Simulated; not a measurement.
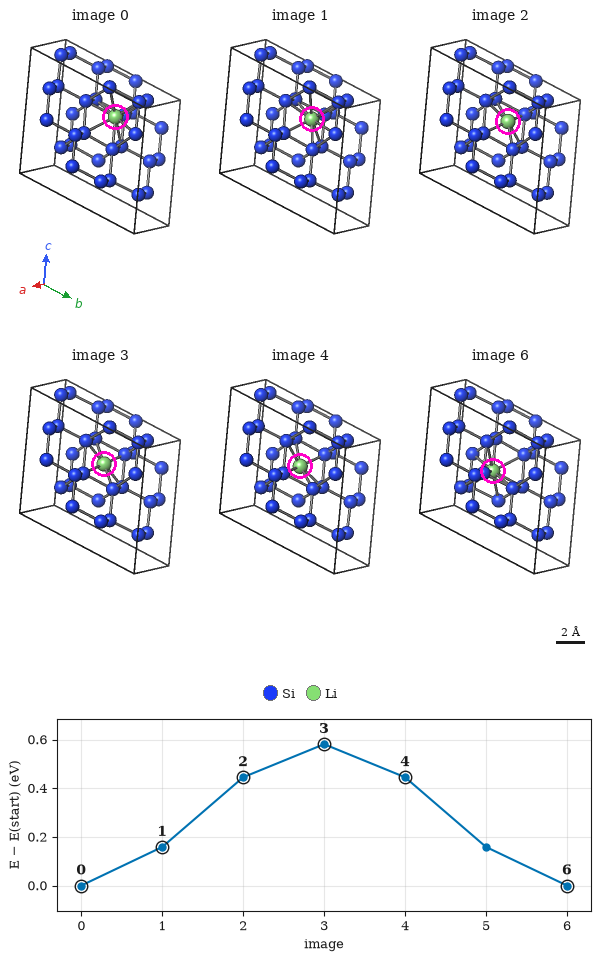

NEB run on a defect cell of composition LiSi32 (33 atoms in the cell). Images are numbered from 0 (start) to 6 (end). The picture is a ball-and-stick view of the simulation cell (origin moved), seen from a free direction. The moving atom is ringed, with any periodic copies. Bonds to atoms that aren't drawn are left out.

Theory: DFT PBE, scalar-relativistic, plane waves, PAW. Settings: plane-wave cutoff 420 eV; k-point mesh 2 × 2 × 2; Gaussian smearing 0.02 eV; 5 movable images; climbing image.

Q: What happens along the path, and what is the barrier?

A: The Li atom travels furthest, 2.37 Å from end to end, along [−1 −1 −1], on a straight line. At the highest image its nearest neighbour (Si) is 2.36 Å away, against 2.45 Å at the start, and the surrounding atoms stand up to 0.05 Å off the mean of their end positions. The barrier is about 0.58 eV in both directions, with image 3 at the top; the ends have the same energy. The band converged in 3 iterations, with a climbing image at the top.

Time and hardware: a run of the PBE path search behind this (33 atoms in its input) took 88 s (wall time) on 4 threads of Intel Xeon 6975P-C (Granite Rapids), with a peak memory of 2.8 GiB. The host was shared with other jobs. The program was a development build.
